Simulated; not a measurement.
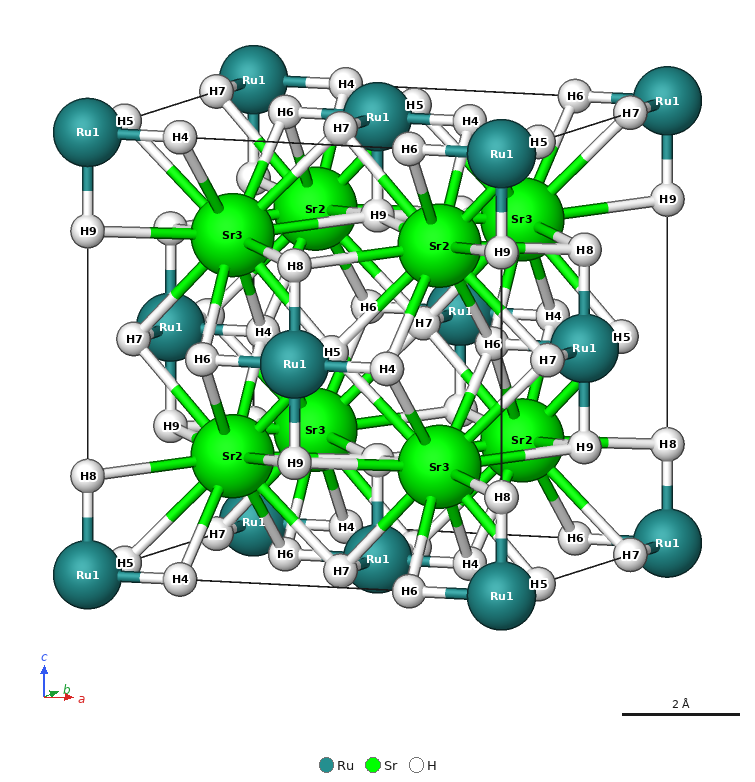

**Figure 1.** The input geometry of run A (ball-and-stick view of the cell 4 times as large as that of the calculation, set on its symmetry axes, seen slightly off an axis; atoms are numbered from 1 in the order of the input).

# Sr₂RuH₆: one change and its effect

System: Sr₂RuH₆ (Fm-3m, 9 atoms in the cell).
Method of run A: DFT, r2SCAN, plane waves, PAW, no spin polarisation.

The structure derives from an entry of the Crystallography Open Database. Text and figures count atoms from 1; the logs count them from 0 in places.

## Input, run A
```yaml
crystal:
  lattice:
    - [0.0, 3.84092523, 3.84092523]
    - [3.84092523, 0.0, 3.84092523]
    - [3.84092523, 3.84092523, 0.0]
  atoms:
    - { symbol: Ru, position: [0.0, 0.0, 0.0] }
    - { symbol: Sr, position: [0.25, 0.25, 0.25] }
    - { symbol: Sr, position: [0.75, 0.75, 0.75] }
    - { symbol: H, position: [0.777, 0.223, 0.223] }
    - { symbol: H, position: [0.223, 0.777, 0.223] }
    - { symbol: H, position: [0.223, 0.777, 0.777] }
    - { symbol: H, position: [0.777, 0.223, 0.777] }
    - { symbol: H, position: [0.223, 0.223, 0.777] }
    - { symbol: H, position: [0.777, 0.777, 0.223] }
  symmetry: { tolerance: 0.0003 }
kpoints:
  mp_grid: { grid: [6, 6, 6], shift: [0, 0, 0] }
magnetization:
  spin_polarized: false
scf:
  occupations: { method: fermi_dirac }
hamiltonian:
  pseudopotentials: { kind: paw }
  xc: r2scan
basis:
  ecutwfc: 500
output:
  forces: true
  stress: true
  eigenvalues: true
```

Command:
```bash
dft run input.yaml --threads 1 --pin off --max-ram 2560MiB --backend cpu --events-out ev --progress --plain --runs-dir out
```

Hardware: 1 thread of Intel Xeon @ 2.50GHz (Skylake/Cascade Lake), 192 GiB of memory available, shared host.

## Output, shortened to warnings, some set-up lines, iterations and results (run A)
```
Basis set: ecut = 500 eV, 2891 PW (Γ), exchange–correlation on 160×160×160 points (64 copies of the dense FFT grid, shifted against one another)
Symmetry: 48 space group operations
k-points: 16 of 216
Initial density: superposition of atomic densities (neutral atoms: chi_scale 0, normalization atom), corrected by the library's trained network
[...]
SCF iter   1: F=—  HF=-13102.850784 eV  |F-HF|=—  |Δ(HF+E_count)|=         —  Δρ=4.94e-3  dr2=2.81e-2  dr2_τ=8.86e-2  ethr=1.77e-3  ⟨swp⟩=9.8  Hψ=2945  notcnv=0
SCF iter   2: F=—  HF=-13102.907737 eV  |F-HF|=—  |Δ(HF+E_count)|=   5.70e-2  Δρ=4.75e-3  dr2=3.08e-2  dr2_τ=2.35e-3  ethr=6.70e-5  ⟨swp⟩=2.9  Hψ=1032  notcnv=0  defer=33
SCF iter   3: F=—  HF=-13102.907131 eV  |F-HF|=—  |Δ(HF+E_count)|=   6.05e-4  Δρ=3.36e-3  dr2=1.96e-2  dr2_τ=1.95e-3  ethr=6.70e-5  ⟨swp⟩=2.0  Hψ=632  notcnv=0  defer=33
SCF iter   4: F=—  HF=-13102.904765 eV  |F-HF|=—  |Δ(HF+E_count)|=   2.37e-3  Δρ=1.19e-3  dr2=1.60e-3  dr2_τ=6.78e-5  ethr=4.66e-5  ⟨swp⟩=1.8  Hψ=495  notcnv=0  defer=17
SCF iter   5: F=—  HF=-13102.904692 eV  |F-HF|=—  |Δ(HF+E_count)|=   7.28e-5  Δρ=2.36e-4  dr2=4.76e-5  dr2_τ=2.56e-6  ethr=3.81e-6  ⟨swp⟩=2.1  Hψ=524  notcnv=0  defer=17
SCF iter   6: F=—  HF=-13102.904704 eV  |F-HF|=—  |Δ(HF+E_count)|=   1.22e-5  Δρ=6.05e-5  dr2=2.42e-6  dr2_τ=2.55e-7  ethr=1.13e-7  ⟨swp⟩=2.0  Hψ=615  notcnv=0  defer=17
SCF iter   7: F=—  HF=-13102.904705 eV  |F-HF|=—  |Δ(HF+E_count)|=   6.05e-7  Δρ=1.26e-5  dr2=1.11e-7  dr2_τ=4.56e-9  ethr=5.77e-9  ⟨swp⟩=2.1  Hψ=758  notcnv=0  defer=17
SCF iter   8: F=-13102.904705 eV  HF=-13102.904705 eV  |F-HF|=4.07e-10  |Δ(HF+E_count)|=   2.38e-8  Δρ=1.05e-6  dr2=7.73e-10  dr2_τ=7.10e-10  ethr=2.38e-10  ⟨swp⟩=10.1  …
SCF 1 converged in 8 iterations: F = -13102.904705 eV  dr2 = 7.73e-10
SCF converged after 8 iterations
Free energy (F): -13102.904705 eV
Harris-Foulkes:  -13102.904705 eV  (|F-HF|=4.07e-10)
Internal energy: -13102.904702 eV  (E = F + TS)
E sigma→0 (E₀):  -13102.904703 eV
Entropy (-TS):   -0.000003 eV (-0.000 meV/atom)
Fermi energy:    7.629766 eV
--- Per-component energies (eV) ---
  E_band       = -515.344749
  E_kinetic    = 1087.759009
  E_local      = -4007.163747  (includes V_loc(G=0)·N_el)
  E_nonlocal   = 752.767498
  E_hartree    = 1313.372559
  E_xc         = -568.357871
  E_vxc        = -701.569455  (∫ρ·V_xc dr)
  E_paw        = -8913.056451  (= ΣΔE_a)
  E_vpaw       = -315.142404  (= ΣTr[D̂ρ^β])
  E_aug_tail   = -0.002455  (compensation charges beyond the density's cutoff)
  E_vtau       = 41.263312  (kinetic-family band-sum trace: ∫τ·v_τ [+ j·A + Jᵃ·Aᵃ] dr)
  E_ewald      = -2767.620216
  E_core_change = -0.603029  (= ΣΔE_core)
  E_smearing   = -0.000003  (= −TS)
  E_closure    = 0.000000  (closes the sum)
  Σ components = -13102.904705   (vs F -13102.904705, Δ=0.00e0)
--- Forces (eV/Å), atoms counted from 1 ---
  atom   1  Ru    -0.00000000     0.00000000    -0.00000000
  atom   2  Sr     0.00000000     0.00000000     0.00000000
  atom   3  Sr     0.00000000    -0.00000000     0.00000000
  atom   4  H      0.07539823     0.00000000    -0.00000000
  atom   5  H     -0.00000000     0.07539823    -0.00000000
  atom   6  H     -0.07539823    -0.00000000    -0.00000000
  atom   7  H      0.00000000    -0.07539823     0.00000000
  atom   8  H      0.00000000     0.00000000     0.07539823
  atom   9  H      0.00000000     0.00000000    -0.07539823
  max |Σ_I F_I| component: 1.40e-17 eV/Å
--- Stress (GPa, compression-positive) ---
       -1.431835      -0.000000      -0.000000
       -0.000000      -1.431835       0.000000
       -0.000000      -0.000000      -1.431835
  P = ⅓ Tr σ = -1.4318 GPa (-14.318 kbar)
```

For run B the input was changed thus:
```diff
-  mp_grid: { grid: [6, 6, 6], shift: [0, 0, 0] }
+  mp_grid: { grid: [4, 4, 4], shift: [0, 0, 0] }
```

Predict how the results change.

The free energy of run B is 0.01 meV per atom higher, which measures how much it depends on this numerical setting. The number of SCF iterations is the same. The irreducible k-points go from 16 to 8.

## Output, shortened to warnings, some set-up lines, iterations and results (run B)
```
Basis set: ecut = 500 eV, 2891 PW (Γ), exchange–correlation on 160×160×160 points (64 copies of the dense FFT grid, shifted against one another)
Symmetry: 48 space group operations
k-points: 8 of 64
Initial density: superposition of atomic densities (neutral atoms: chi_scale 0, normalization atom), corrected by the library's trained network
[...]
SCF iter   1: F=—  HF=-13102.850751 eV  |F-HF|=—  |Δ(HF+E_count)|=         —  Δρ=4.93e-3  dr2=2.82e-2  dr2_τ=8.86e-2  ethr=1.77e-3  ⟨swp⟩=10.1  Hψ=1471  notcnv=0  defer=1
SCF iter   2: F=—  HF=-13102.907885 eV  |F-HF|=—  |Δ(HF+E_count)|=   5.71e-2  Δρ=4.83e-3  dr2=3.24e-2  dr2_τ=2.44e-3  ethr=6.71e-5  ⟨swp⟩=2.9  Hψ=523  notcnv=0  defer=20
SCF iter   3: F=—  HF=-13102.906926 eV  |F-HF|=—  |Δ(HF+E_count)|=   9.59e-4  Δρ=3.34e-3  dr2=1.92e-2  dr2_τ=1.92e-3  ethr=6.71e-5  ⟨swp⟩=2.0  Hψ=315  notcnv=0  defer=20
SCF iter   4: F=—  HF=-13102.904720 eV  |F-HF|=—  |Δ(HF+E_count)|=   2.21e-3  Δρ=1.26e-3  dr2=2.00e-3  dr2_τ=7.13e-5  ethr=4.56e-5  ⟨swp⟩=1.8  Hψ=237  notcnv=0  defer=12
SCF iter   5: F=—  HF=-13102.904589 eV  |F-HF|=—  |Δ(HF+E_count)|=   1.31e-4  Δρ=2.69e-4  dr2=8.60e-5  dr2_τ=3.50e-6  ethr=4.77e-6  ⟨swp⟩=2.1  Hψ=258  notcnv=0  defer=12
SCF iter   6: F=—  HF=-13102.904584 eV  |F-HF|=—  |Δ(HF+E_count)|=   4.78e-6  Δρ=6.92e-5  dr2=3.24e-6  dr2_τ=3.65e-7  ethr=2.05e-7  ⟨swp⟩=2.0  Hψ=300  notcnv=0  defer=12
SCF iter   7: F=—  HF=-13102.904585 eV  |F-HF|=—  |Δ(HF+E_count)|=   7.14e-7  Δρ=1.59e-5  dr2=1.95e-7  dr2_τ=7.25e-9  ethr=7.71e-9  ⟨swp⟩=2.1  Hψ=376  notcnv=0  defer=12
SCF iter   8: F=-13102.904585 eV  HF=-13102.904585 eV  |F-HF|=8.19e-11  |Δ(HF+E_count)|=   2.32e-8  Δρ=6.81e-7  dr2=2.90e-10  dr2_τ=3.79e-10  ethr=2.38e-10  ⟨swp⟩=11.2  …
SCF 1 converged in 8 iterations: F = -13102.904585 eV  dr2 = 2.90e-10
SCF converged after 8 iterations
Free energy (F): -13102.904585 eV
Harris-Foulkes:  -13102.904585 eV  (|F-HF|=8.19e-11)
Internal energy: -13102.904581 eV  (E = F + TS)
E sigma→0 (E₀):  -13102.904583 eV
Entropy (-TS):   -0.000004 eV (-0.000 meV/atom)
Fermi energy:    7.598671 eV
--- Per-component energies (eV) ---
  E_band       = -515.344470
  E_kinetic    = 1087.758953
  E_local      = -4007.161543  (includes V_loc(G=0)·N_el)
  E_nonlocal   = 752.766860
  E_hartree    = 1313.371097
  E_xc         = -568.358040
  E_vxc        = -701.569595  (∫ρ·V_xc dr)
  E_paw        = -8913.056208  (= ΣΔE_a)
  E_vpaw       = -315.142035  (= ΣTr[D̂ρ^β])
  E_aug_tail   = -0.002455  (compensation charges beyond the density's cutoff)
  E_vtau       = 41.263260  (kinetic-family band-sum trace: ∫τ·v_τ [+ j·A + Jᵃ·Aᵃ] dr)
  E_ewald      = -2767.620216
  E_core_change = -0.603029  (= ΣΔE_core)
  E_smearing   = -0.000004  (= −TS)
  E_closure    = 0.000000  (closes the sum)
  Σ components = -13102.904585   (vs F -13102.904585, Δ=0.00e0)
--- Forces (eV/Å), atoms counted from 1 ---
  atom   1  Ru    -0.00000000     0.00000000    -0.00000000
  atom   2  Sr    -0.00000000    -0.00000000     0.00000000
  atom   3  Sr     0.00000000    -0.00000000     0.00000000
  atom   4  H      0.07535330     0.00000000    -0.00000000
  atom   5  H     -0.00000000     0.07535330    -0.00000000
  atom   6  H     -0.07535330    -0.00000000    -0.00000000
  atom   7  H      0.00000000    -0.07535330    -0.00000000
  atom   8  H      0.00000000     0.00000000     0.07535330
  atom   9  H     -0.00000000     0.00000000    -0.07535330
  max |Σ_I F_I| component: 6.94e-17 eV/Å
--- Stress (GPa, compression-positive) ---
       -1.431614      -0.000000      -0.000000
        0.000000      -1.431614      -0.000000
        0.000000      -0.000000      -1.431614
  P = ⅓ Tr σ = -1.4316 GPa (-14.316 kbar)
```

## The two runs side by side

| quantity | run A | run B |
| --- | --- | --- |
| outcome | converged | converged |
| free energy per atom (eV) | −1455.8783 | −1455.8783 |
| pressure (GPa) | −1.43 | −1.43 |
| largest force (eV/Å) | 0.075 | 0.075 |
| SCF iterations | 8 | 8 |
| irreducible k-points | 16 | 8 |
| plane waves at Γ | 2891 | 2891 |
| wall time (shared host) | 10 s | 9 s |
